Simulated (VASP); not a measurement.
System: layered hexagonal BN, space group P6_3/mmc, 4 atoms in the cell.

```
B N
1.0
     2.50560    0.00000    0.00000
    -1.25280    2.16992    0.00000
     0.00000    0.00000    6.93627
B N
2 2
Direct
  0.33333 0.66667 0.25000
  0.66667 0.33333 0.75000
  0.33333 0.66667 0.75000
  0.66667 0.33333 0.25000
```

VASP; PBEsol, VASP PAW PBE potentials, release 64 (B, N), no spin polarisation, no spin-orbit coupling, 15×15×6 k mesh, 520 eV cutoff, Gaussian smearing of 0.02 eV.

Predict the main features of the band structure and density of states. The path is Γ–M–K–Γ–A–L–H–A|L–M|K–H.

An insulator. The gap along this path is 4.21 eV and indirect, from the valence-band top between K and Γ to the conduction-band bottom at M; the smallest direct gap is 4.59 eV, at H. At H the top valence band lies only 0.03 eV lower. The direct gaps are 6.10 eV at Γ, 4.79 eV at K and 4.76 eV at M.

The PAW data sets were made with another functional. LDA, GGA and most meta-GGA functionals understate gaps. The cell was derived from a database entry in an earlier step, so it needn't be the measured one.

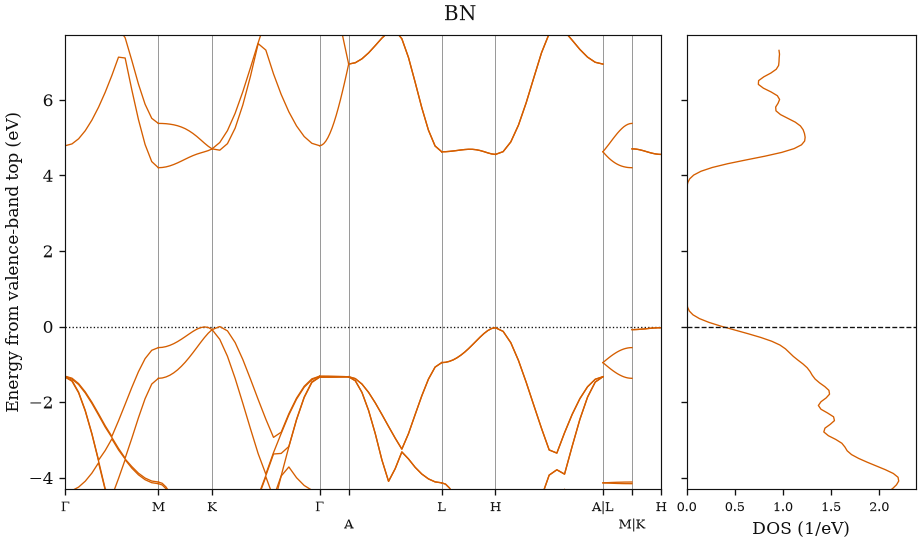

Band structure and density of states. Energies are counted from the top of the valence band. The DOS curve is built from the levels of the k mesh with Gaussians 0.55 eV wide, which also blur the band edges; ripples of that width can come from the mesh.

Timing: the PBEsol band structure behind this (4 atoms in its input) needed 35 s of wall time on one MPI rank of Intel Xeon 6975P-C (Granite Rapids). Command: `mpirun -np 1 vasp_std > vasp.out`. The host was shared with other jobs, which can slow a run.
